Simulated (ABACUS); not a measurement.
# Ti (P6_3/mmc) in ABACUS: convergence with k mesh

Aim: find how far k mesh must go before the results for Ti settle, at PBE. This setting moves, with any that are tied to it; all else stays.

Program: ABACUS 3.10.1. These are calculated values, not measurements. Logs are shortened: lines on timing, memory, paths and dates and some standing lists are left out, and cuts for length are marked.

### 1 Starting point

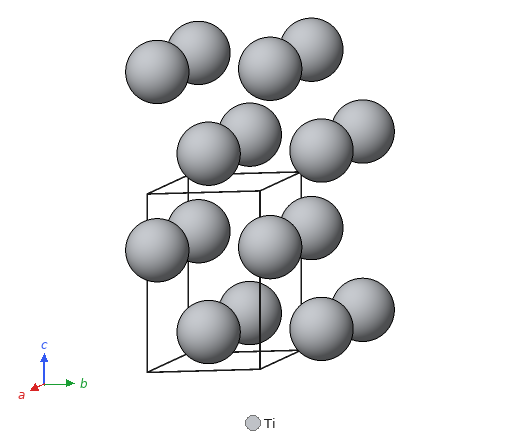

The structure, seen slightly off an axis (titanium light grey).

### 2 With k mesh 1 × 1 × 1

The input, INPUT:

```
INPUT_PARAMETERS
suffix              Ti
calculation         scf
basis_type          lcao
pseudo_dir          ./
orbital_dir         ./
symmetry            1
dft_functional      pbe
ecutwfc             100
pseudo_rcut         7
nspin               1
nbands              16
ks_solver           genelpa
smearing_method     fd
smearing_sigma      0.00734986
scf_thr             1e-07
scf_nmax            100
mixing_type         broyden
mixing_beta         0.7
cal_force           1
cal_stress          1
out_mul             1
```

The input, STRU:

```
ATOMIC_SPECIES
Ti 47.8670 Ti.upf

NUMERICAL_ORBITAL
Ti_confined-atom_7au_4s3p3d1f.orb

LATTICE_CONSTANT
1.8897261246

LATTICE_VECTORS
2.9500000000 0.0000000000 0.0000000000
-1.4750000000 2.5547749412 0.0000000000
0.0000000000 0.0000000000 4.6800000000

ATOMIC_POSITIONS
Direct

Ti
0.0
2
0.6666666667 0.3333333333 0.7500000000 1 1 1
0.3333333333 0.6666666667 0.2500000000 1 1 1
```

The input, KPT:

```
K_POINTS
0
Gamma
1 1 1 0 0 0
```

Potentials or basis: PseudoDojo NC SR 0.5 PBE stringent, TZDP LCAO (the cutoffs set its grid).

The run is started by

```
OMP_NUM_THREADS=1 mpirun -np 4 abacus > log
```

running log:

```text
ABACUS v3.10.1

               Atomic-orbital Based Ab-initio Computation at UStc

 ------------------------------------------------------------------------------------

 READING GENERAL INFORMATION
                           global_out_dir = OUT.Ti/
                           global_in_card = INPUT
                               pseudo_dir = ./
                              orbital_dir = ./
                                    DSIZE = 4
                                    GSIZE = 1

 READING UNITCELL INFORMATION
                                    ntype = 1
                  lattice constant (Bohr) = 1.88973
              lattice constant (Angstrom) = 1

 READING ATOM TYPE 1
                               atom label = Ti
                      L=0, number of zeta = 4
                      L=1, number of zeta = 3
                      L=2, number of zeta = 3
                      L=3, number of zeta = 1
             number of atom for this type = 2

                        TOTAL ATOM NUMBER = 2
DIRECT COORDINATES
    atom                   x                   y                   z     mag                  vx                  vy                  vz
taud_Ti1            0.6666666667        0.3333333333        0.7500000000  0.0000        0.0000000000        0.0000000000        0.0000000000
taud_Ti2            0.3333333333        0.6666666667        0.2500000000  0.0000        0.0000000000        0.0000000000        0.0000000000

                          Volume (Bohr^3) = 238.022
                             Volume (A^3) = 35.2712

 Lattice vectors: (Cartesian coordinate: in unit of a_0)
                +2.95                  +0                  +0
               -1.475            +2.55477                  +0
                   +0                  +0               +4.68
 Reciprocal vectors: (Cartesian coordinate: in unit of 2 pi/a_0)
            +0.338983           +0.195712                  -0
                   -0           +0.391424                  -0
                   +0                  -0           +0.213675
 The esolver type has been set to : ksdft_lcao

                PAO radial cut off (Bohr) = 7

 Read in pseudopotential file is Ti.upf
                     pseudopotential type = NC
          exchange-correlation functional = PBE
                 nonlocal core correction = 1
                        valence electrons = 12
                                     lmax = 2
                           number of zeta = 4
                     number of projectors = 6
                           L of projector = 0
                           L of projector = 0
                           L of projector = 1
                           L of projector = 1
                           L of projector = 2
                           L of projector = 2
     initial pseudo atomic orbital number = 20

 SETUP THE ELECTRONS NUMBER
            electron number of element Ti = 12
[... 137 lines left out ...]

 SET NONLOCAL PSEUDOPOTENTIAL PROJECTORS
 max number of nonlocal projetors among all species is 6

 -------------------------------------------
 SELF-CONSISTENT
 -------------------------------------------

 SETUP SEARCHING RADIUS FOR PROGRAM TO SEARCH ADJACENT ATOMS
                  longest orb rcut (Bohr) = 7
   longest nonlocal projector rcut (Bohr) = 1.7
                     search radius (Bohr) = 17.4
              searching radius is (Bohr)) = 17.4
         searching radius unit is (Bohr)) = 1.89
                         PeriodicBoundary = 1
                        Radius(unit:lat0) = 9.21
                                   glayer = [ 5, 5, 3 ]
                             glayer_minus = [ 4, 4, 2 ]

Find the coordinate range of the input atom(unit:lat0).
                                  min_tau = [ -17.7, -9.37, -8.19 ]
                                  max_tau = [ 19.2, 11.9, 12.9 ]
                                BoxNumber = [ 9, 9, 5 ]

 SETUP EXTENDED REAL SPACE GRID FOR GRID INTEGRATION
                          real space grid = [ 36, 36, 60 ]
                 big cell numbers in grid = [ 9, 9, 20 ]
             meshcell numbers in big cell = [ 4, 4, 3 ]
                        extended fft grid = [ 14, 14, 16 ]
                dimension of extened grid = [ 38, 38, 53 ]
                            UnitCellTotal = 75
              Atom number in sub-FFT-grid = 2
    Local orbitals number in sub-FFT-grid = 70
                                ParaV.nnr = 64317
                                 init_chg = atomic

 LCAO ALGORITHM --------------- ION=   1  ELEC=   1--------------------------------

 Density error is 0.100539668782
----------------------------------------------------------
     Energy           Rydberg                 eV
----------------------------------------------------------
 E_KohnSham     -237.3719737572      -3229.6113886041
 E_Harris       -242.3438384772      -3297.2570784815
 E_Fermi        1.0821912973         14.7239679691
----------------------------------------------------------
[... 102 lines left out ...]
 Density error is 9.31590168177e-08
----------------------------------------------------------
     Energy           Rydberg                 eV
----------------------------------------------------------
 E_KohnSham     -237.4332902878      -3230.4456428026
 E_KS(sigma->0) -237.4131196647      -3230.1712073952
 E_Harris       -237.4332948293      -3230.4457045925
 E_band         -23.6935523321       -322.3673175781
 E_one_elec     -82.0782291553       -1116.7315982612
 E_Hartree      48.6651378643        662.1231689102
 E_xc           -34.8977797576       -474.8086522521
 E_Ewald        -169.0820779930      -2300.4796903846
 E_entropy(-TS) -0.0403412464        -0.5488708149
 E_descf        0.0000000000         0.0000000000
 E_exx          0.0000000000         0.0000000000
 E_Fermi        1.0186725402         13.8597509423
----------------------------------------------------------

 charge density convergence is achieved
 final etot is -3230.4456428 eV
 EFERMI = 13.859750942 eV

 STATE ENERGY(eV) AND OCCUPATIONS    NSPIN == 1
 1/1 kpoint (Cartesian) = 0.0000 0.0000 0.0000 (1000 pws)
       1       -43.7955        2.00000
       2       -43.6666        2.00000
       3       -20.3457        2.00000
       4       -19.7888        2.00000
       5       -19.7888        2.00000
       6       -19.6932        2.00000
[... 8 lines left out ...]
      15        14.3468      0.0152261
      16        14.3468      0.0152261

 correction force for each atom along direction 1 is -8.65681e-14
 correction force for each atom along direction 2 is -1.52576e-14
 correction force for each atom along direction 3 is 1.77375e-14
------------------------------------------------------------------------------------------
 TOTAL-FORCE (eV/Angstrom)
------------------------------------------------------------------------------------------
                       Ti1         0.0000000000         0.0000000000         0.0000000000
                       Ti2         0.0000000000         0.0000000000         0.0000000000
------------------------------------------------------------------------------------------

----------------------------------------------------------------
 TOTAL-STRESS (KBAR)
----------------------------------------------------------------
        86.1155710051        -0.0000000000        -0.0000000000
         0.0000000000        86.1155710027        -0.0000000000
        -0.0000000000         0.0000000000      1021.2557461245
----------------------------------------------------------------
 TOTAL-PRESSURE: 397.828963 KBAR

 --------------------------------------------
 !FINAL_ETOT_IS -3230.4456428026041976 eV
 --------------------------------------------
```

It took 13 s on 4 MPI ranks of AMD EPYC 7R43 (Zen 3), shared host; peak memory 0.4 GiB.

Results:

```
Free energy : -3230.4456 eV
Pressure    : 39.8 GPa
```

### 3 With k mesh 2 × 2 × 1

INPUT is that of step 2.

STRU is that of step 2.

The input, KPT:

```
K_POINTS
0
Gamma
2 2 1 0 0 0
```

Potentials or basis: PseudoDojo NC SR 0.5 PBE stringent, TZDP LCAO (the cutoffs set its grid).

The run is started by

```
OMP_NUM_THREADS=1 mpirun -np 4 abacus > log
```

Run time: 12 s. Hardware: 4 MPI ranks of AMD EPYC 7R43 (Zen 3), shared host; peak memory 0.4 GiB.

What came out:

```yaml
Free_energy: -3231.0290 eV
Pressure: -7.0 GPa
Band_gap_on_the_k_mesh: none (metal or under the smearing width)
```

### 4 With k mesh 4 × 4 × 3

INPUT is that of step 3.

STRU is that of step 3.

The input, KPT:

```
K_POINTS
0
Gamma
4 4 3 0 0 0
```

The run is started by

```
OMP_NUM_THREADS=1 mpirun -np 4 abacus > log
```

Wall time 12 s (4 MPI ranks of AMD EPYC 7R43 (Zen 3), shared host); peak memory 0.4 GiB.

What came out:

| Item | Value |
| --- | --- |
| Free energy | -3230.2771 eV |
| Pressure | -0.8 GPa |
| Band gap on the k mesh | none (metal or under the smearing width) |

### 5 With k mesh 5 × 5 × 3

INPUT is that of step 4.

STRU is that of step 4.

The input, KPT:

```
K_POINTS
0
Gamma
5 5 3 0 0 0
```

The run is started by

```
OMP_NUM_THREADS=1 mpirun -np 4 abacus > log
```

It took 12 s on 4 MPI ranks of AMD EPYC 7R43 (Zen 3), shared host; peak memory 0.4 GiB.

What came out:

```
Free energy            : -3230.2978 eV
Pressure               : -1.3 GPa
Band gap on the k mesh : none (metal or under the smearing width)
```

### 6 With k mesh 6 × 6 × 4

INPUT is that of step 5.

STRU is that of step 5.

The input, KPT:

```
K_POINTS
0
Gamma
6 6 4 0 0 0
```

Potentials or basis: PseudoDojo NC SR 0.5 PBE stringent, TZDP LCAO (the cutoffs set its grid).

The run is started by

```
OMP_NUM_THREADS=1 mpirun -np 4 abacus > log
```

Run time: 14 s. Hardware: 4 MPI ranks of AMD EPYC 7R43 (Zen 3), shared host; peak memory 0.4 GiB.

The run converged. Its results:

```
Free energy            : -3230.2865 eV
Pressure               : -1.2 GPa
Band gap on the k mesh : none (metal or under the smearing width)
```

### 7 With k mesh 8 × 8 × 5

INPUT is that of step 6.

STRU is that of step 6.

The input, KPT:

```
K_POINTS
0
Gamma
8 8 5 0 0 0
```

The run is started by

```
OMP_NUM_THREADS=1 mpirun -np 4 abacus > log
```

Run time: 17 s. Hardware: 4 MPI ranks of AMD EPYC 7R43 (Zen 3), shared host; peak memory 0.4 GiB.

Results (log left out):

```
Free energy            : -3230.2916 eV
Pressure               : -1.2 GPa
Band gap on the k mesh : none (metal or under the smearing width)
```

### 8 With k mesh 9 × 9 × 6

INPUT is that of step 7.

STRU is that of step 7.

The input, KPT:

```
K_POINTS
0
Gamma
9 9 6 0 0 0
```

The run is started by

```
OMP_NUM_THREADS=1 mpirun -np 4 abacus > log
```

It took 15 s on 4 MPI ranks of AMD EPYC 7R43 (Zen 3), shared host; peak memory 0.4 GiB.

Results (log left out):

```
Free energy            : -3230.2927 eV
Pressure               : -1.3 GPa
Band gap on the k mesh : none (metal or under the smearing width)
```

### 9 With k mesh 11 × 11 × 7

INPUT is that of step 8.

STRU is that of step 8.

The input, KPT:

```
K_POINTS
0
Gamma
11 11 7 0 0 0
```

Potentials or basis: PseudoDojo NC SR 0.5 PBE stringent, TZDP LCAO (the cutoffs set its grid).

The run is started by

```
OMP_NUM_THREADS=1 mpirun -np 4 abacus > log
```

It took 14 s on 4 MPI ranks of AMD EPYC 7R43 (Zen 3), shared host; peak memory 0.44 GiB.

It converged, with:

```yaml
Free_energy: -3230.2917 eV
Pressure: -1.2 GPa
Band_gap_on_the_k_mesh: none (metal or under the smearing width)
```

### 10 With k mesh 14 × 14 × 9

INPUT is that of step 9.

STRU is that of step 9.

The input, KPT:

```
K_POINTS
0
Gamma
14 14 9 0 0 0
```

The run is started by

```
OMP_NUM_THREADS=1 mpirun -np 4 abacus > log
```

Run time: 19 s. Hardware: 4 MPI ranks of AMD EPYC 7R43 (Zen 3), shared host; peak memory 0.44 GiB.

It converged, with:

| Quantity | Value |
| --- | --- |
| Free energy | -3230.2917 eV |
| Pressure | -1.2 GPa |
| Band gap on the k mesh | none (metal or under the smearing width) |

### 11 Summary

| k mesh | energy less the tightest run, at zero smearing (meV/atom) | pressure (GPa) | SCF cycles | CPU time (s) |
| --- | --- | --- | --- | --- |
| 1 × 1 × 1 | 40.70 | 39.78 | 11 | 47 |
| 2 × 2 × 1 | -334.22 | -7.01 | 9 | 42 |
| 4 × 4 × 3 | 13.36 | -0.80 | 8 | 43 |
| 5 × 5 × 3 | -0.78 | -1.28 | 8 | 43 |
| 6 × 6 × 4 | 4.54 | -1.21 | 9 | 54 |
| 8 × 8 × 5 | -0.35 | -1.22 | 9 | 62 |
| 9 × 9 × 6 | -0.94 | -1.26 | 9 | 56 |
| 11 × 11 × 7 | 0.04 | -1.23 | 9 | 51 |
| 14 × 14 × 9 | 0.00 | -1.23 | 9 | 71 |

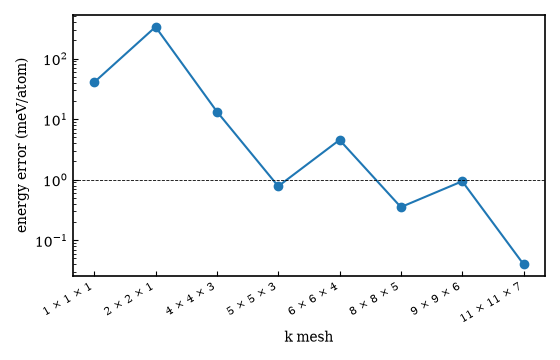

Size of the energy error against the tightest run, which is left out; errors under 0.01 meV/atom are drawn at 0.01, and the dashed line marks 1 meV/atom.

Against the tightest run, the energy stays within 1 meV/atom from 8 × 8 × 5 on; the pressure stays within 0.1 GPa from 5 × 5 × 3 on. Meshes of other sizes hit other points, so gaps and Fermi surfaces needn't settle smoothly. The tightest run that finished is the yardstick and may itself not be fully converged.

Caveats: the atomic orbitals were generated for these runs and aren't a published set; the basis of atomic orbitals isn't converged, which shifts pressures, moduli and gaps.
